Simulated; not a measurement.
GeS: molecular dynamics (part 1 of 3)

System: GeS (Cmcm, 8 atoms in the cell).
Method: DFT, PBE, plane waves, PAW, no spin polarisation.

The structure derives from a Materials Project entry. The geometry comes from this level: r2scan-rvv10. It belongs to a series of runs on one base structure; here: NVT, Nosé–Hoover thermostat at 1300 K. Figures and captions count atoms from 1; the log counts them from 0 in places.

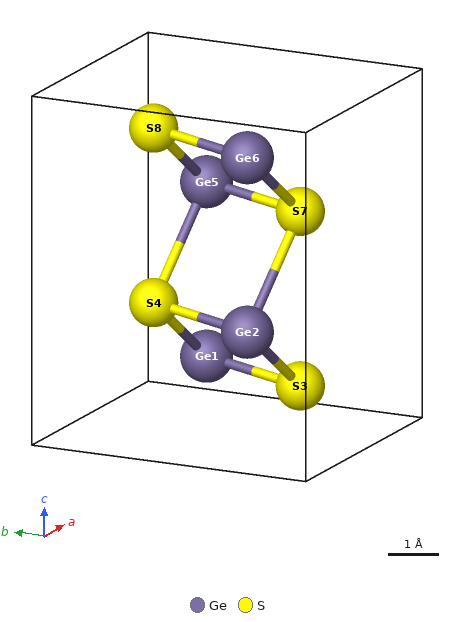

Fig. 1: The structure as given in the input (ball-and-stick view of the reduced cell, seen at an oblique angle; atoms are numbered from 1 in the order of the input). An atom can appear more than once, as a periodic image.

## Key numbers

- outcome: finished
- mean temperature over the second half: 779 K
- trajectory: 40 steps, 60 fs
- ensemble: nvt_nose_hoover
- temperature in the input: 1300 K
- time step: 1.5 fs
- space group of the start (tolerance 0.01 Å): Cmcm (63)
- electrons treated: 80
- potential energy (free energy of the electrons) (last step): −20789.2820 eV
- Fermi energy (last step): 8.492 eV
- largest force (length of the vector) (last step): 1.530 eV/Å
- hardware: 4 threads of Arm Neoverse V1, 112 GiB of memory available, shared host
- wall time: 82 s (CPU time 5.3 min)
- peak memory: 0.6 GiB

## Notes

So short a trajectory is not equilibrated. The temperature stays far from the 1300 K of the thermostat over the second half: the run isn't equilibrated.

## The input
```yaml
crystal:
  lattice:
    - [1.926506276, -5.426839973, 0.0]
    - [1.926506276, 5.426839973, 0.0]
    - [0.0, 0.0, 7.6851666277]
  atoms:
    - { symbol: Ge, position: [0.8645299559, 0.1354700441, 0.125] }
    - { symbol: Ge, position: [0.1354700441, 0.8645299559, 0.375] }
    - { symbol: S, position: [0.6475230265, 0.3524769735, 0.125] }
    - { symbol: S, position: [0.3524769735, 0.6475230265, 0.375] }
    - { symbol: Ge, position: [0.8645299559, 0.1354700441, 0.625] }
    - { symbol: Ge, position: [0.1354700441, 0.8645299559, 0.875] }
    - { symbol: S, position: [0.6475230265, 0.3524769735, 0.625] }
    - { symbol: S, position: [0.3524769735, 0.6475230265, 0.875] }
kpoints:
  mp_grid: { grid: [4, 4, 2] }
hamiltonian:
  xc: pbe
scf:
  occupations: { method: fermi_dirac, width: 0.112 }
md:
  ensemble: nvt_nose_hoover
  temperature: 1300
  timestep: 1.5
  n_steps: 40
  initial_velocities: maxwell_boltzmann
  seed: 640
```

Launched with:
```bash
dft run input.yaml --threads 4 --pin off --max-ram 4608MiB --backend cpu --events-out ev --progress --plain --runs-dir out
```

## What the program printed
```
Warning: md: disabling space-group detection — thermal motion breaks the input geometry's symmetry, so no spatial operation reduces the k-mesh or symmetrises the density; time reversal is kept, so that k and −k are solved as one point where they differ and the mesh holds both, and exact exchange and, on two spinor components, a DFT+U term hold to it where the run has them: on two components no moment then forms, and a state that bears one, which a typed moment (crystal.atoms[].spin; refused beside efield: under a hybrid functional) reaches, can lie lower, under hf by electronvolts; crystal.symmetry.detect: false (a key that needs symmetry detection or time reversal refuses this as the deck is read) with time_reversal: false beside it drops time reversal too
Engine: dft, aarch64-unknown-linux-gnu
Pseudopotentials: kind: paw
Pseudopotential: Ge, paw, valence charge 14, recommended cutoff 420 eV (normal), Ge.paw
Pseudopotential: S, paw, valence charge 6, recommended cutoff 420 eV (normal), S.paw
Functional definition: PBE
  parameter kappa = 0.804
  parameter beta = 0.06672455060314922
  exchange = pbe_x(kappa = kappa, mu = beta*pi^2/3)
  correlation = pbe_c(beta = beta)
Crystal: 8 atoms, lattice volume = 160.694 Å³
Basis set: ecut = 420 eV, 3169 PW (Γ), exchange–correlation on 80×80×108 points (8 copies of the dense FFT grid, shifted against one another)
Bands: 48, of which v1, the nominal top of the filled ones, is band 40 counted from 1 (39 counted from 0)
Symmetry: 1 space group operations
k-points: 20 of 32 (time reversal used)
Non-local potential: Ge, projectors of the file, l = 0: 2, l = 1: 2, l = 2: 3, l = 3: 1
Non-local potential: S, projectors of the file, l = 0: 2, l = 1: 2, l = 2: 2
PAW form: soft (Blöchl's): semilocal exchange-correlation on the pseudo side does not see the compensation charge
PAW one-centre angular grid: Ge, 590 points (default); XC on 64 Gauss nodes
PAW one-centre angular grid: S, 110 points (default); XC on 64 Gauss nodes
Initial density: superposition of atomic densities (neutral atoms: chi_scale 0, normalization atom), corrected by the library's trained network
Initial wavefunctions: pseudopotential atomic-orbital guess
Functional: x = pbe(κ = 0.804, μ = 0.2195149727645171), c = pbe(β = 0.06672455060314922)
SCF iter   1: F=—  HF=-20789.988145 eV  |F-HF|=—  |Δ(HF+E_count)|=         —  Δρ=1.80e-3  dr2=1.07e-2  ethr=1.77e-3  ⟨swp⟩=5.7  Hψ=3508  notcnv=0
preconditioner: auto → Resta (q_TF=auto, 2.429 Å⁻¹)  ε∞=3.1  [insulator: Δε(μ)=0.914 eV  Ē_g=18.191 eV  σ=0.112 eV  W_gap=0.93  n_scr=40 (ndim 8)  ℏωp=26.2 eV  f_vac=0.000  D(μ)=0.07/eV (n_scr^D=0)  ε∞_Penn≈3.1]
SCF iter   2: F=—  HF=-20789.984558 eV  |F-HF|=—  |Δ(HF+E_count)|=   3.59e-3  Δρ=9.42e-4  dr2=1.76e-3  ethr=1.34e-5  ⟨swp⟩=2.0  Hψ=1779  notcnv=0
SCF iter   3: F=—  HF=-20789.984970 eV  |F-HF|=—  |Δ(HF+E_count)|=   4.11e-4  Δρ=3.75e-4  dr2=1.63e-4  ethr=2.20e-6  ⟨swp⟩=2.0  Hψ=1756  notcnv=0
SCF iter   4: F=—  HF=-20789.984956 eV  |F-HF|=—  |Δ(HF+E_count)|=   1.34e-5  Δρ=1.77e-4  dr2=5.04e-5  ethr=2.03e-7  ⟨swp⟩=2.1  Hψ=1692  notcnv=0
SCF iter   5: F=—  HF=-20789.985024 eV  |F-HF|=—  |Δ(HF+E_count)|=   6.78e-5  Δρ=4.05e-5  dr2=3.66e-6  ethr=6.30e-8  ⟨swp⟩=2.1  Hψ=1396  notcnv=0
SCF iter   6: F=—  HF=-20789.984983 eV  |F-HF|=—  |Δ(HF+E_count)|=   4.09e-5  Δρ=1.37e-5  dr2=2.03e-7  ethr=4.58e-9  ⟨swp⟩=2.0  Hψ=1356  notcnv=0
SCF iter   7: F=—  HF=-20789.984984 eV  |F-HF|=—  |Δ(HF+E_count)|=   1.67e-7  Δρ=2.75e-6  dr2=1.03e-8  ethr=2.53e-10  ⟨swp⟩=2.0  Hψ=1756  notcnv=0
SCF iter   8: F=-20789.984984 eV  HF=-20789.984984 eV  |F-HF|=1.72e-9  |Δ(HF+E_count)|=   1.12e-9  Δρ=6.83e-7  dr2=1.90e-9  ethr=1.00e-11  ⟨swp⟩=4.0  Hψ=2962  notcnv=0
SCF 1 converged in 8 iterations: F = -20789.984984 eV  dr2 = 1.90e-9
  greatest PAW one-centre occupation: 0.998 electrons in one spin orbital (limit 2), on the Ge atom at site 5 (counted from 0), in its partial waves of l = 2
md step     0: t =     0.00 fs  T =  1300.0 K  F+E_penalty+E_count = -20789.98498359 eV  E_kin = 1.176266 eV  conserved = -20788.80871760 eV  (8 SCF iters)
Initial density: handed on by an earlier stage of this run
Initial wavefunctions: those handed on with the density
iter 1 solved again at ethr=1.74e-6 eV; its pass at ethr=3.10e-3 eV (dr2=1.39e-3 eV) is discarded
SCF iter   1: F=—  HF=-20789.982753 eV  |F-HF|=—  |Δ(HF+E_count)|=         —  Δρ=7.82e-4  dr2=1.25e-3  ethr=1.74e-6  ⟨swp⟩=2.0  Hψ=4991  notcnv=0
preconditioner: auto → Resta (q_TF=auto, 2.429 Å⁻¹)  ε∞=3.1  [insulator: Δε(μ)=0.922 eV  Ē_g=18.207 eV  σ=0.112 eV  W_gap=0.94  n_scr=40 (ndim 8)  ℏωp=26.2 eV  f_vac=0.000  D(μ)=0.07/eV (n_scr^D=0)  ε∞_Penn≈3.1]
SCF iter   2: F=—  HF=-20789.982523 eV  |F-HF|=—  |Δ(HF+E_count)|=   2.29e-4  Δρ=4.05e-4  dr2=2.22e-4  ethr=1.56e-6  ⟨swp⟩=2.0  Hψ=1109  notcnv=0
SCF iter   3: F=—  HF=-20789.982500 eV  |F-HF|=—  |Δ(HF+E_count)|=   2.37e-5  Δρ=1.08e-4  dr2=1.87e-5  ethr=2.78e-7  ⟨swp⟩=2.9  Hψ=1720  notcnv=0
SCF iter   4: F=—  HF=-20789.982492 eV  |F-HF|=—  |Δ(HF+E_count)|=   7.75e-6  Δρ=3.22e-5  dr2=1.95e-6  ethr=2.34e-8  ⟨swp⟩=2.0  Hψ=1761  notcnv=0
SCF iter   5: F=—  HF=-20789.982444 eV  |F-HF|=—  |Δ(HF+E_count)|=   4.75e-5  Δρ=9.72e-6  dr2=2.44e-7  ethr=2.44e-9  ⟨swp⟩=2.0  Hψ=1761  notcnv=0
SCF iter   6: F=—  HF=-20789.982444 eV  |F-HF|=—  |Δ(HF+E_count)|=   8.93e-9  Δρ=3.24e-6  dr2=1.70e-8  ethr=3.04e-10  ⟨swp⟩=2.0  Hψ=1178  notcnv=0
SCF iter   7: F=-20789.982444 eV  HF=-20789.982444 eV  |F-HF|=2.62e-10  |Δ(HF+E_count)|=   1.11e-8  Δρ=1.10e-6  dr2=2.16e-9  ethr=1.00e-11  ⟨swp⟩=4.0  Hψ=3041  notcnv=0
SCF 2 converged in 7 iterations: F = -20789.982444 eV  dr2 = 2.16e-9
  greatest PAW one-centre occupation: 0.998 electrons in one spin orbital (limit 2), on the Ge atom at site 1 (counted from 0), in its partial waves of l = 2
md step     1: t =     1.50 fs  T =  1297.2 K  F+E_penalty+E_count = -20789.98244447 eV  E_kin = 1.173725 eV  conserved = -20788.80871917 eV  (7 SCF iters)
[... from here on the SCF iterations and repeated set-up lines of each step are left out, up to the last step ...]
SCF 3 converged in 7 iterations: F = -20789.975585 eV  dr2 = 2.28e-9
md step     2: t =     3.00 fs  T =  1289.6 K  F+E_penalty+E_count = -20789.97558478 eV  E_kin = 1.166873 eV  conserved = -20788.80871345 eV  (7 SCF iters)
SCF 4 converged in 7 iterations: F = -20789.964524 eV  dr2 = 3.16e-9
md step     3: t =     4.50 fs  T =  1277.4 K  F+E_penalty+E_count = -20789.96452363 eV  E_kin = 1.155831 eV  conserved = -20788.80870014 eV  (7 SCF iters)
SCF 5 converged in 7 iterations: F = -20789.949500 eV  dr2 = 2.43e-9
md step     4: t =     6.00 fs  T =  1260.9 K  F+E_penalty+E_count = -20789.94949950 eV  E_kin = 1.140843 eV  conserved = -20788.80867935 eV  (7 SCF iters)
SCF 6 converged in 3 iterations: F = -20789.930868 eV  dr2 = 2.11e-9
md step     5: t =     7.50 fs  T =  1240.3 K  F+E_penalty+E_count = -20789.93086822 eV  E_kin = 1.122270 eV  conserved = -20788.80865142 eV  (3 SCF iters)
SCF 7 converged in 3 iterations: F = -20789.909096 eV  dr2 = 3.64e-9
md step     6: t =     9.00 fs  T =  1216.4 K  F+E_penalty+E_count = -20789.90909646 eV  E_kin = 1.100585 eV  conserved = -20788.80861708 eV  (3 SCF iters)
SCF 8 converged in 2 iterations: F = -20789.884750 eV  dr2 = 1.68e-9
md step     7: t =    10.50 fs  T =  1189.6 K  F+E_penalty+E_count = -20789.88474977 eV  E_kin = 1.076362 eV  conserved = -20788.80857751 eV  (2 SCF iters)
SCF 9 converged in 2 iterations: F = -20789.858475 eV  dr2 = 5.14e-9
md step     8: t =    12.00 fs  T =  1160.7 K  F+E_penalty+E_count = -20789.85847466 eV  E_kin = 1.050252 eV  conserved = -20788.80853418 eV  (2 SCF iters)
SCF 10 converged in 3 iterations: F = -20789.830974 eV  dr2 = 1.50e-9
md step     9: t =    13.50 fs  T =  1130.6 K  F+E_penalty+E_count = -20789.83097425 eV  E_kin = 1.022967 eV  conserved = -20788.80848900 eV  (3 SCF iters)
SCF 11 converged in 7 iterations: F = -20789.802978 eV  dr2 = 1.79e-9
md step    10: t =    15.00 fs  T =  1099.9 K  F+E_penalty+E_count = -20789.80297819 eV  E_kin = 0.995240 eV  conserved = -20788.80844422 eV  (7 SCF iters)
SCF 12 converged in 3 iterations: F = -20789.775208 eV  dr2 = 5.93e-10
md step    11: t =    16.50 fs  T =  1069.6 K  F+E_penalty+E_count = -20789.77520812 eV  E_kin = 0.967799 eV  conserved = -20788.80840226 eV  (3 SCF iters)
SCF 13 converged in 2 iterations: F = -20789.748341 eV  dr2 = 6.63e-9
md step    12: t =    18.00 fs  T =  1040.3 K  F+E_penalty+E_count = -20789.74834080 eV  E_kin = 0.941325 eV  conserved = -20788.80836546 eV  (2 SCF iters)
SCF 14 converged in 3 iterations: F = -20789.722972 eV  dr2 = 1.72e-9
md step    13: t =    19.50 fs  T =  1012.8 K  F+E_penalty+E_count = -20789.72297207 eV  E_kin = 0.916416 eV  conserved = -20788.80833597 eV  (3 SCF iters)
SCF 15 converged in 2 iterations: F = -20789.699585 eV  dr2 = 4.10e-9
md step    14: t =    21.00 fs  T =   987.6 K  F+E_penalty+E_count = -20789.69958459 eV  E_kin = 0.893561 eV  conserved = -20788.80831534 eV  (2 SCF iters)
SCF 16 converged in 2 iterations: F = -20789.678523 eV  dr2 = 7.86e-9
md step    15: t =    22.50 fs  T =   964.9 K  F+E_penalty+E_count = -20789.67852288 eV  E_kin = 0.873106 eV  conserved = -20788.80830457 eV  (2 SCF iters)
SCF 17 converged in 3 iterations: F = -20789.659978 eV  dr2 = 9.68e-10
md step    16: t =    24.00 fs  T =   945.2 K  F+E_penalty+E_count = -20789.65997789 eV  E_kin = 0.855247 eV  conserved = -20788.80830397 eV  (3 SCF iters)
SCF 18 converged in 2 iterations: F = -20789.643983 eV  dr2 = 3.27e-9
md step    17: t =    25.50 fs  T =   928.4 K  F+E_penalty+E_count = -20789.64398303 eV  E_kin = 0.840022 eV  conserved = -20788.80831303 eV  (2 SCF iters)
SCF 19 converged in 2 iterations: F = -20789.630421 eV  dr2 = 7.90e-9
md step    18: t =    27.00 fs  T =   914.3 K  F+E_penalty+E_count = -20789.63042131 eV  E_kin = 0.827319 eV  conserved = -20788.80833072 eV  (2 SCF iters)
SCF 20 converged in 3 iterations: F = -20789.619043 eV  dr2 = 1.32e-9
md step    19: t =    28.50 fs  T =   902.8 K  F+E_penalty+E_count = -20789.61904297 eV  E_kin = 0.816894 eV  conserved = -20788.80835516 eV  (3 SCF iters)
SCF 21 converged in 6 iterations: F = -20789.609491 eV  dr2 = 6.40e-9
md step    20: t =    30.00 fs  T =   893.4 K  F+E_penalty+E_count = -20789.60949083 eV  E_kin = 0.808395 eV  conserved = -20788.80838418 eV  (6 SCF iters)
SCF 22 converged in 3 iterations: F = -20789.601331 eV  dr2 = 1.99e-9
md step    21: t =    31.50 fs  T =   885.7 K  F+E_penalty+E_count = -20789.60133070 eV  E_kin = 0.801395 eV  conserved = -20788.80841569 eV  (3 SCF iters)
SCF 23 converged in 3 iterations: F = -20789.594083 eV  dr2 = 1.25e-9
md step    22: t =    33.00 fs  T =   879.1 K  F+E_penalty+E_count = -20789.59408324 eV  E_kin = 0.795417 eV  conserved = -20788.80844770 eV  (3 SCF iters)
SCF 24 converged in 2 iterations: F = -20789.587255 eV  dr2 = 5.11e-9
md step    23: t =    34.50 fs  T =   873.1 K  F+E_penalty+E_count = -20789.58725470 eV  E_kin = 0.789972 eV  conserved = -20788.80847864 eV  (2 SCF iters)
SCF 25 converged in 3 iterations: F = -20789.580364 eV  dr2 = 1.51e-9
md step    24: t =    36.00 fs  T =   867.1 K  F+E_penalty+E_count = -20789.58036393 eV  E_kin = 0.784582 eV  conserved = -20788.80850699 eV  (3 SCF iters)
SCF 26 converged in 2 iterations: F = -20789.572964 eV  dr2 = 4.01e-9
md step    25: t =    37.50 fs  T =   860.7 K  F+E_penalty+E_count = -20789.57296430 eV  E_kin = 0.778802 eV  conserved = -20788.80853155 eV  (2 SCF iters)
SCF 27 converged in 3 iterations: F = -20789.564660 eV  dr2 = 1.36e-9
md step    26: t =    39.00 fs  T =   853.5 K  F+E_penalty+E_count = -20789.56465984 eV  E_kin = 0.772236 eV  conserved = -20788.80855181 eV  (3 SCF iters)
SCF 28 converged in 2 iterations: F = -20789.555116 eV  dr2 = 3.20e-9
md step    27: t =    40.50 fs  T =   845.0 K  F+E_penalty+E_count = -20789.55511594 eV  E_kin = 0.764549 eV  conserved = -20788.80856755 eV  (2 SCF iters)
SCF 29 converged in 2 iterations: F = -20789.544065 eV  dr2 = 3.95e-9
md step    28: t =    42.00 fs  T =   834.9 K  F+E_penalty+E_count = -20789.54406504 eV  E_kin = 0.755471 eV  conserved = -20788.80857878 eV  (2 SCF iters)
SCF 30 converged in 2 iterations: F = -20789.531308 eV  dr2 = 4.60e-9
md step    29: t =    43.50 fs  T =   823.1 K  F+E_penalty+E_count = -20789.53130844 eV  E_kin = 0.744799 eV  conserved = -20788.80858557 eV  (2 SCF iters)
SCF 31 converged in 7 iterations: F = -20789.516715 eV  dr2 = 1.46e-9
md step    30: t =    45.00 fs  T =   809.4 K  F+E_penalty+E_count = -20789.51671532 eV  E_kin = 0.732399 eV  conserved = -20788.80858805 eV  (7 SCF iters)
SCF 32 converged in 2 iterations: F = -20789.500220 eV  dr2 = 5.55e-9
md step    31: t =    46.50 fs  T =   793.7 K  F+E_penalty+E_count = -20789.50021991 eV  E_kin = 0.718200 eV  conserved = -20788.80858634 eV  (2 SCF iters)
SCF 33 converged in 3 iterations: F = -20789.481818 eV  dr2 = 1.82e-9
md step    32: t =    48.00 fs  T =   776.1 K  F+E_penalty+E_count = -20789.48181765 eV  E_kin = 0.702191 eV  conserved = -20788.80858089 eV  (3 SCF iters)
SCF 34 converged in 3 iterations: F = -20789.461561 eV  dr2 = 1.94e-9
md step    33: t =    49.50 fs  T =   756.4 K  F+E_penalty+E_count = -20789.46156085 eV  E_kin = 0.684417 eV  conserved = -20788.80857221 eV  (3 SCF iters)
SCF 35 converged in 2 iterations: F = -20789.439554 eV  dr2 = 2.12e-9
md step    34: t =    51.00 fs  T =   734.9 K  F+E_penalty+E_count = -20789.43955424 eV  E_kin = 0.664976 eV  conserved = -20788.80856057 eV  (2 SCF iters)
SCF 36 converged in 2 iterations: F = -20789.415950 eV  dr2 = 5.05e-9
md step    35: t =    52.50 fs  T =   711.8 K  F+E_penalty+E_count = -20789.41595036 eV  E_kin = 0.644011 eV  conserved = -20788.80854627 eV  (2 SCF iters)
SCF 37 converged in 2 iterations: F = -20789.390945 eV  dr2 = 6.25e-9
md step    36: t =    54.00 fs  T =   687.1 K  F+E_penalty+E_count = -20789.39094483 eV  E_kin = 0.621709 eV  conserved = -20788.80852958 eV  (2 SCF iters)
SCF 38 converged in 3 iterations: F = -20789.364771 eV  dr2 = 6.98e-10
md step    37: t =    55.50 fs  T =   661.2 K  F+E_penalty+E_count = -20789.36477136 eV  E_kin = 0.598296 eV  conserved = -20788.80851082 eV  (3 SCF iters)
SCF 39 converged in 2 iterations: F = -20789.337696 eV  dr2 = 2.74e-9
md step    38: t =    57.00 fs  T =   634.4 K  F+E_penalty+E_count = -20789.33769612 eV  E_kin = 0.574028 eV  conserved = -20788.80849051 eV  (2 SCF iters)
SCF 40 converged in 2 iterations: F = -20789.310012 eV  dr2 = 4.70e-9
md step    39: t =    58.50 fs  T =   607.0 K  F+E_penalty+E_count = -20789.31001157 eV  E_kin = 0.549187 eV  conserved = -20788.80846914 eV  (2 SCF iters)
iter 1 solved again at ethr=9.39e-7 eV; its pass at ethr=3.10e-3 eV (dr2=7.51e-4 eV) is discarded
SCF iter   1: F=—  HF=-20789.282152 eV  |F-HF|=—  |Δ(HF+E_count)|=         —  Δρ=5.61e-4  dr2=7.29e-4  ethr=9.39e-7  ⟨swp⟩=2.0  Hψ=4902  notcnv=0
preconditioner: auto → Resta (q_TF=auto, 2.429 Å⁻¹)  ε∞=3.1  [insulator: Δε(μ)=0.904 eV  Ē_g=18.171 eV  σ=0.112 eV  W_gap=0.96  n_scr=40 (ndim 8)  ℏωp=26.2 eV  f_vac=0.000  D(μ)=0.04/eV (n_scr^D=0)  ε∞_Penn≈3.1]
SCF iter   2: F=—  HF=-20789.282010 eV  |F-HF|=—  |Δ(HF+E_count)|=   1.43e-4  Δρ=2.84e-4  dr2=1.12e-4  ethr=9.12e-7  ⟨swp⟩=2.0  Hψ=1131  notcnv=0
SCF iter   3: F=—  HF=-20789.281995 eV  |F-HF|=—  |Δ(HF+E_count)|=   1.52e-5  Δρ=9.53e-5  dr2=1.92e-5  ethr=1.40e-7  ⟨swp⟩=2.0  Hψ=1497  notcnv=0
SCF iter   4: F=—  HF=-20789.282075 eV  |F-HF|=—  |Δ(HF+E_count)|=   8.04e-5  Δρ=2.82e-5  dr2=1.29e-6  ethr=2.39e-8  ⟨swp⟩=2.0  Hψ=1563  notcnv=0
SCF iter   5: F=—  HF=-20789.282029 eV  |F-HF|=—  |Δ(HF+E_count)|=   4.56e-5  Δρ=7.24e-6  dr2=9.48e-8  ethr=1.62e-9  ⟨swp⟩=3.0  Hψ=1842  notcnv=0
SCF iter   6: F=—  HF=-20789.282029 eV  |F-HF|=—  |Δ(HF+E_count)|=   2.60e-8  Δρ=2.28e-6  dr2=8.18e-9  ethr=1.19e-10  ⟨swp⟩=2.0  Hψ=1760  notcnv=0
SCF iter   7: F=-20789.282029 eV  HF=-20789.282029 eV  |F-HF|=5.42e-10  |Δ(HF+E_count)|=   4.55e-9  Δρ=8.86e-7  dr2=1.54e-9  ethr=1.00e-11  ⟨swp⟩=4.0  Hψ=2979  notcnv=0
SCF 41 converged in 7 iterations: F = -20789.282029 eV  dr2 = 1.54e-9
md step    40: t =    60.00 fs  T =   579.2 K  F+E_penalty+E_count = -20789.28202948 eV  E_kin = 0.524076 eV  conserved = -20788.80844716 eV  (7 SCF iters)
```
